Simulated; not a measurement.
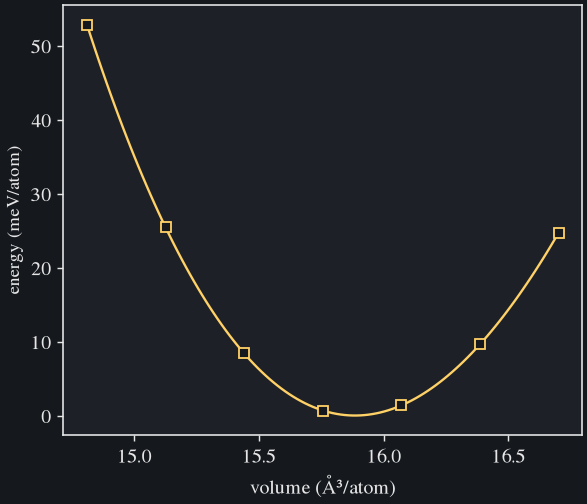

The picture above shows the energy against volume for TaP, space group I4_1md (No. 109).

Starting cell:
```xyz
4
Lattice="-1.6625 1.6625 5.7007 1.6625 -1.6625 5.7007 1.6625 1.6625 -5.7007" Properties=species:S:1:pos:R:3 pbc="T T T"
Ta    0.0000    0.0000    8.5463
Ta    1.6625    0.0000    5.6960
P     0.0000    0.0000    1.8974
P     0.0000    1.6625    4.7477
```

How it was computed, with an electronic-structure code: plane-wave DFT, no spin polarisation; energies at scaled volumes of the given cell, shape and fractions fixed, counted from the fit's minimum, third-order Birch-Murnaghan fit. Level: PBE.

- k mesh: 11×11×11
- occupations: Fermi–Dirac
- smearing width: 0.05 eV
- potentials: built-in PAW
- wave cutoff: 420 eV
- density cutoff: 1680 eV

This calculation gives: equilibrium volume 15.88 Å³/atom and bulk modulus 206 GPa.

Now the level changes from PBE to LDA. What happens?

The equilibrium volume falls from 15.88 to 15.18 Å³/atom (−4.4 %) and the bulk modulus rises from 206 to 230 GPa (+12 %). As usual, the local density approximation binds more tightly than this gradient-corrected functional.

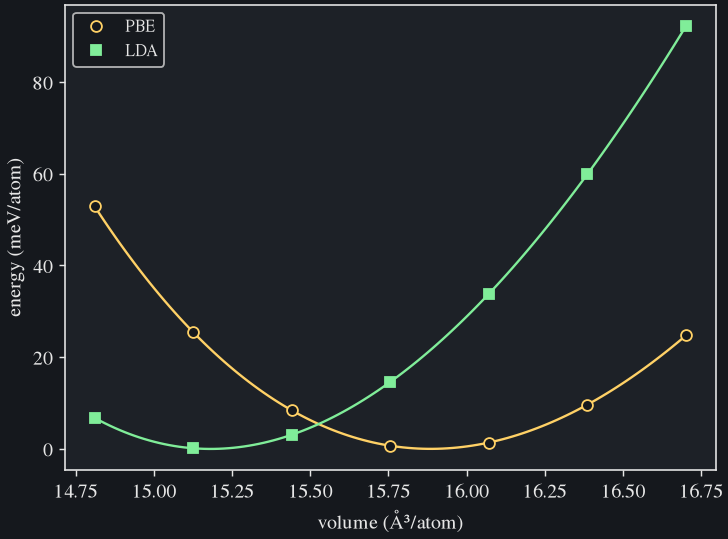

The two results together.

For both, limits of the calculation: the atomic fractions, and in a volume scan the shape, are frozen while scaling, which makes layered, chain and framework solids too stiff.

V0 and the bulk modulus come from third-order Birch–Murnaghan fits.

Wall time of the runs with 4 atoms in the input: PBE single point (7 runs), 7.8 to 14 s each; LDA single point (7 runs), 8.8 to 14 s each; PBE equation of state, 75 s; LDA equation of state, 86 s. They ran on one thread of Intel Xeon at 2.3 GHz. This isn't a like-for-like benchmark. The hosts were shared with other jobs. The program was a development build.
